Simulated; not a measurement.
## Al3GaN4: 8 runs along one coordinate

System: Al3GaN4 (R3m, 8 atoms in the cell).
Method: DFT r2SCAN, scalar-relativistic, plane waves, PAW, no spin polarisation.

The 8 runs differ only in the geometry, by a shift of atoms along one path in a fixed cell. The shift s is measured from run 5: Ga4 moves along the Cartesian direction (0.58, 0.58, 0.58), and Al1, Al2, Al3, N5, N6, N7 and N8 with it in fixed proportion. The structure derives from a Materials Project entry.

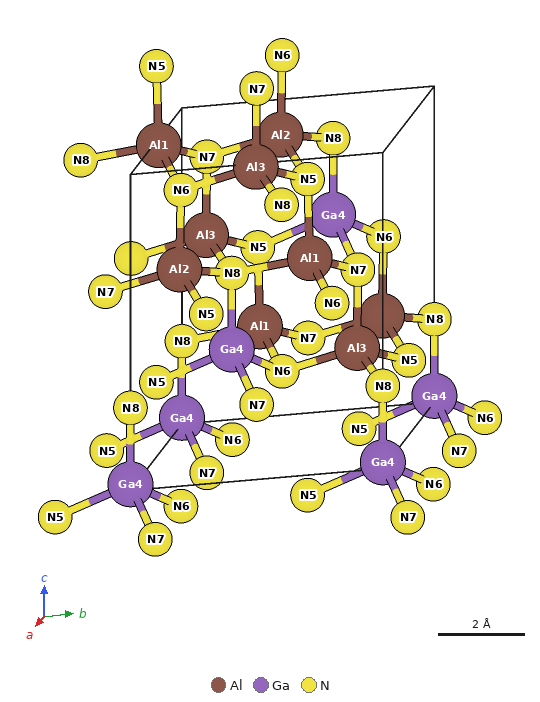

Figure 1. The structure of run 5 (ball-and-stick view of the cell 3 times as large as that of the calculation, set on its symmetry axes, seen slightly off an axis; bonded neighbours outside the cell are drawn too; atoms are numbered from 1 in the order of the input). An atom can appear more than once, as a periodic image.

**Input of run 5**
```yaml
crystal:
  lattice:
    - [4.4012372926, 0.0, 0.0]
    - [0.0, 4.4012372926, 0.0]
    - [0.0, 0.0, 4.4012372926]
  atoms:
    - { symbol: Al, position: [0.4931989356, 0.4931989356, -0.0232517749] }
    - { symbol: Al, position: [0.4931989356, -0.0232517749, 0.4931989356] }
    - { symbol: Al, position: [-0.0232517749, 0.4931989356, 0.4931989356] }
    - { symbol: Ga, position: [0.0196768624, 0.0196768624, 0.0196768624] }
    - { symbol: "N", position: [0.7377194785, 0.7377194785, 0.236174385] }
    - { symbol: "N", position: [0.7377194785, 0.236174385, 0.7377194785] }
    - { symbol: "N", position: [0.236174385, 0.7377194785, 0.7377194785] }
    - { symbol: "N", position: [0.2614319313, 0.2614319313, 0.2614319313] }
basis:
  ecutwfc: 500
kpoints:
  mp_grid: { grid: [6, 6, 6] }
hamiltonian:
  xc: r2scan
scf:
  occupations: { method: gaussian, width: 0.05 }
output:
  forces: true
  stress: true
  eigenvalues: true
```

Command:
```bash
dft run input.yaml --threads 2 --pin off --max-ram 5120MiB --backend cpu --events-out ev --progress --plain --runs-dir out
```

Run 7 differs from it as follows:
```diff
-    - { symbol: Al, position: [0.4931989356, 0.4931989356, -0.0232517749] }
-    - { symbol: Al, position: [0.4931989356, -0.0232517749, 0.4931989356] }
-    - { symbol: Al, position: [-0.0232517749, 0.4931989356, 0.4931989356] }
-    - { symbol: Ga, position: [0.0196768624, 0.0196768624, 0.0196768624] }
-    - { symbol: "N", position: [0.7377194785, 0.7377194785, 0.236174385] }
-    - { symbol: "N", position: [0.7377194785, 0.236174385, 0.7377194785] }
-    - { symbol: "N", position: [0.236174385, 0.7377194785, 0.7377194785] }
-    - { symbol: "N", position: [0.2614319313, 0.2614319313, 0.2614319313] }
+    - { symbol: Al, position: [0.4880981374, 0.4880981374, -0.040690606] }
+    - { symbol: Al, position: [0.4880981374, -0.040690606, 0.4880981374] }
+    - { symbol: Al, position: [-0.040690606, 0.4880981374, 0.4880981374] }
+    - { symbol: Ga, position: [0.0344345091, 0.0344345091, 0.0344345091] }
+    - { symbol: "N", position: [0.7326654673, 0.7326654673, 0.2216487939] }
+    - { symbol: "N", position: [0.7326654673, 0.2216487939, 0.7326654673] }
+    - { symbol: "N", position: [0.2216487939, 0.7326654673, 0.7326654673] }
+    - { symbol: "N", position: [0.2658494998, 0.2658494998, 0.2658494998] }
```

**Results, with one run withheld**

| run | shift s of Ga4 (Å) | free energy per atom, from the lowest run given (meV) | pressure (GPa) | gap on the mesh (eV) | force along the path (eV/Å) |
| --- | --- | --- | --- | --- | --- |
| 1 | −0.4500 | 150.03 | −0.94 | 2.65 | 8.294 |
| 2 | −0.3750 | 81.33 | −0.49 | 3.10 | 6.354 |
| 3 | −0.2250 | 0.00 | −0.04 | 3.81 | 2.255 |
| 4 | −0.0750 | 0.64 | 0.00 | 3.94 | −2.459 |
| 5 | 0.0000 | 36.13 | 0.07 | 3.83 | −5.150 |
| 6 | 0.0750 | 97.91 | 0.36 | 3.71 | −8.067 |
| 7 | 0.1125 | ? | ? | ? | ? |
| 8 | 0.1500 | 188.00 | 1.02 | 3.49 | −11.184 |

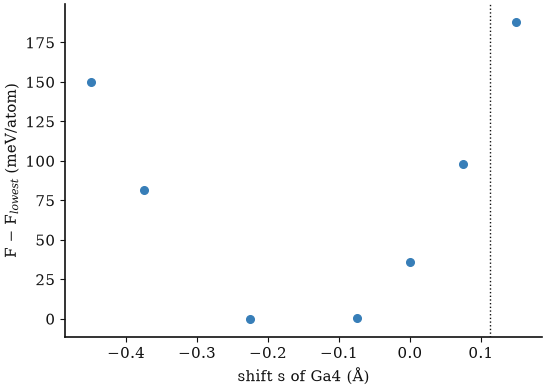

Figure 2. Free energy per atom of the runs given; the dotted line marks run 7.

Estimate the energy of run 7 from the others.

A cubic polynomial in the coordinate, fitted to the 7 runs given, misses them by at most 0.56 meV per atom. With x = s + 0.1286, it reads F = −10.247 + 87.707 x + 2044.1 x² + 691.95 x³ (meV per atom). At run 7 it gives 139.42 meV per atom, and the run itself gives 139.30. The slope of the fit gives a force −dF/ds of −9.552 eV/Å along the path (summed over the atoms that move), and the printed forces give −9.602 eV/Å. The fit has its minimum at s = −0.1503 Å. The gap on the mesh lies between 2.65 eV (run 1) and 3.94 eV (run 4); run 7 has 3.60 eV. These are gaps of this functional on this mesh, which can miss the band edges; they aren't the measured gap.

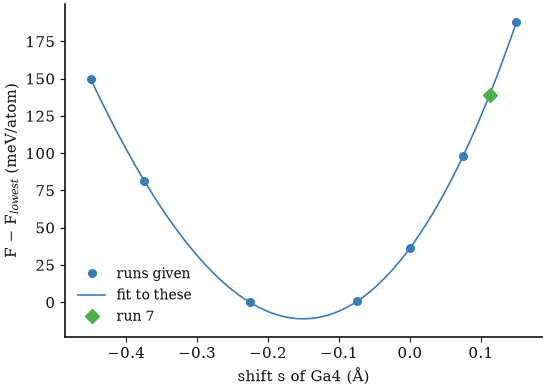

Figure 3. The fit and the withheld run.

**Output, shortened to warnings, some set-up lines, iterations and results (run 7)**
```
Basis set: ecut = 500 eV, 2109 PW (Γ), exchange–correlation on 144×144×144 points (64 copies of the dense FFT grid, shifted against one another)
Symmetry: 6 space group operations
k-points: 32 of 216 (time reversal used)
Initial density: superposition of atomic densities (neutral atoms: chi_scale 0, normalization atom), corrected by the library's trained network
[...]
SCF iter   1: F=—  HF=-6960.242755 eV  |F-HF|=—  |Δ(HF+E_count)|=         —  Δρ=8.33e-3  dr2=4.62e-2  dr2_τ=5.43e-1  ethr=1.77e-3  ⟨swp⟩=6.9  Hψ=4805  notcnv=0  defer=1
SCF iter   2: F=—  HF=-6960.487208 eV  |F-HF|=—  |Δ(HF+E_count)|=   2.44e-1  Δρ=5.17e-3  dr2=1.83e-2  dr2_τ=3.83e-4  ethr=1.10e-4  ⟨swp⟩=2.1  Hψ=1994  notcnv=0  defer=122
SCF iter   3: F=—  HF=-6960.485322 eV  |F-HF|=—  |Δ(HF+E_count)|=   1.89e-3  Δρ=2.49e-3  dr2=2.53e-3  dr2_τ=2.97e-4  ethr=4.36e-5  ⟨swp⟩=2.0  Hψ=1520  notcnv=0  defer=90
SCF iter   4: F=—  HF=-6960.484394 eV  |F-HF|=—  |Δ(HF+E_count)|=   9.28e-4  Δρ=4.19e-4  dr2=8.70e-5  dr2_τ=3.55e-5  ethr=6.03e-6  ⟨swp⟩=2.1  Hψ=1452  notcnv=0  defer=90
SCF iter   5: F=—  HF=-6960.484413 eV  |F-HF|=—  |Δ(HF+E_count)|=   1.91e-5  Δρ=1.45e-4  dr2=1.72e-5  dr2_τ=9.94e-7  ethr=2.07e-7  ⟨swp⟩=2.5  Hψ=1476  notcnv=0  defer=90
SCF iter   6: F=—  HF=-6960.484417 eV  |F-HF|=—  |Δ(HF+E_count)|=   3.81e-6  Δρ=7.53e-5  dr2=4.19e-6  dr2_τ=7.20e-7  ethr=4.10e-8  ⟨swp⟩=2.0  Hψ=1440  notcnv=0  defer=90
SCF iter   7: F=—  HF=-6960.484416 eV  |F-HF|=—  |Δ(HF+E_count)|=   6.87e-7  Δρ=1.87e-5  dr2=2.55e-7  dr2_τ=1.54e-8  ethr=9.98e-9  ⟨swp⟩=2.3  Hψ=1286  notcnv=0  defer=90
SCF iter   8: F=-6960.484416 eV  HF=-6960.484416 eV  |F-HF|=7.42e-9  |Δ(HF+E_count)|=   2.19e-8  Δρ=5.20e-6  dr2=2.51e-8  dr2_τ=1.79e-9  ethr=2.38e-10  ⟨swp⟩=9.7  Hψ=3790  …
SCF 1 converged in 8 iterations: F = -6960.484416 eV  dr2 = 2.51e-8
SCF converged after 8 iterations
Free energy (F): -6960.484416 eV
Harris-Foulkes:  -6960.484416 eV  (|F-HF|=7.42e-9)
Internal energy: -6960.484416 eV  (E = F + TS)
E sigma→0 (E₀):  -6960.484416 eV
Fermi energy:    9.322961 eV
--- Per-component energies (eV) ---
  E_band       = 4.602202
  E_kinetic    = 727.208161
  E_local      = -3055.292945  (includes V_loc(G=0)·N_el)
  E_nonlocal   = 638.782583
  E_hartree    = 1344.146506
  E_xc         = -418.081798
  E_vxc        = -500.771928  (∫ρ·V_xc dr)
  E_paw        = -3943.349902  (= ΣΔE_a)
  E_vpaw       = -520.669831  (= ΣTr[D̂ρ^β])
  E_aug_tail   = 0.000040  (compensation charges beyond the density's cutoff)
  E_vtau       = 27.056892  (kinetic-family band-sum trace: ∫τ·v_τ [+ j·A + Jᵃ·Aᵃ] dr)
  E_ewald      = -2252.945409
  E_core_change = -0.951652  (= ΣΔE_core)
  E_smearing   = -0.000000  (= −TS)
  E_closure    = -0.000000  (closes the sum)
  Σ components = -6960.484416   (vs F -6960.484416, Δ=0.00e0)
--- Forces (eV/Å), atoms counted from 1 ---
  atom   1  Al     0.28666276     0.28666276     1.15230083
  atom   2  Al     0.28666276     1.15230083     0.28666276
  atom   3  Al     1.15230083     0.28666276     0.28666276
  atom   4  Ga    -3.45978665    -3.45978665    -3.45978665
  atom   5  N      0.25878415     0.25878415     0.55405035
  atom   6  N      0.25878415     0.55405035     0.25878415
  atom   7  N      0.55405035     0.25878415     0.25878415
  atom   8  N      0.66256844     0.66256844     0.66256844
  max |Σ_I F_I| component: 2.68e-5 eV/Å
--- Stress (GPa, compression-positive) ---
        0.636366       2.164675       2.164675
        2.164675       0.636366       2.164675
        2.164675       2.164675       0.636366
  P = ⅓ Tr σ = 0.6364 GPa (6.364 kbar)
```

Cost: 8 timed runs behind this (r2SCAN single point; inputs of 8 atoms) took 12 to 18 s of wall time each (median 15 s), on 2 threads of Arm Neoverse V1. The hosts were shared, and the program was a development build.
